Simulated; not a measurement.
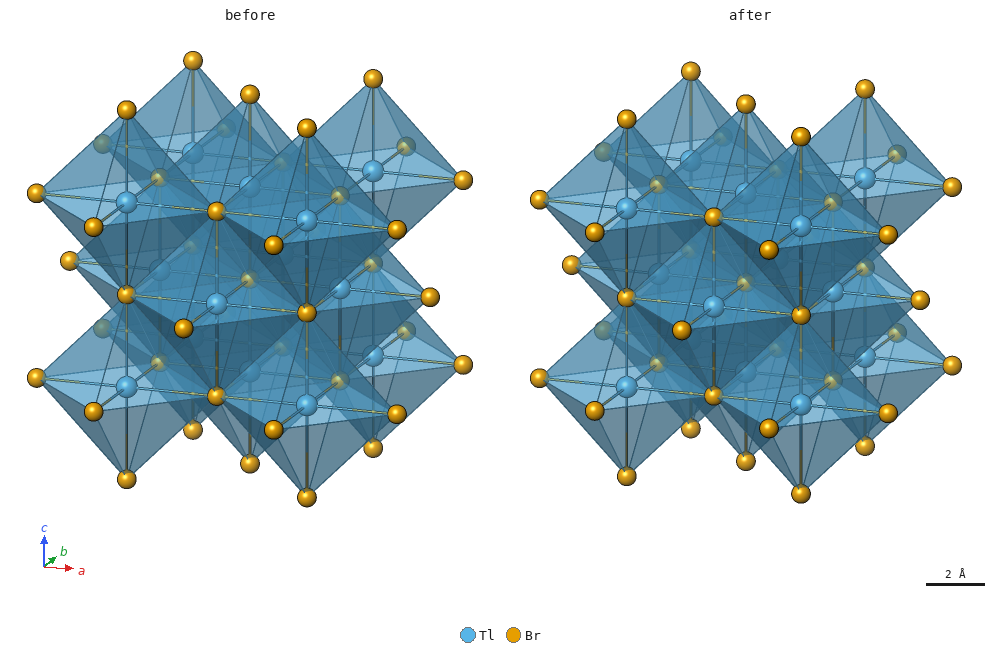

Left: a symmetric starting cell of TlBr. Right: the same structure after one change, at the same scale. Style: polyhedral. Shown: the conventional cell (4 times the calculation's cell), slightly off an axis. Lengths and directions refer to the drawn axes.

Method: DFT PBEsol, scalar-relativistic, plane waves, PAW. Settings: plane-wave cutoff 420 eV; k-point mesh 8 × 8 × 8; occupations gaussian; smearing width 0.02 eV; no spin polarisation.

What distinguishes the right structure from the left one?

Answer. All lengths are scaled by −3.3 % (volume −9.5 %), the atoms keeping their fractional coordinates. No relaxation follows. The starting cell wasn't computed here and needn't be at equilibrium, so the pressure needn't be due to the change alone.

What does the change do?

Answer. The pressure is 1.0 GPa (not all of it need come from the change, since the unchanged cell can be under pressure at this level too). All forces vanish by symmetry. Some distances before and after: Br–Tl 3.342 → 3.232 Å. The space group stays Fm-3m (No. 225).

Cost: the PBEsol single point behind this (2 atoms in its input) took 1.5 s (wall time) on one thread (processor not recorded). Launch command: `dft run input.yaml --threads 1 --pin off --max-ram 1331MiB --backend cpu --events-out ev --progress --plain --runs-dir out`. The program was a development build.
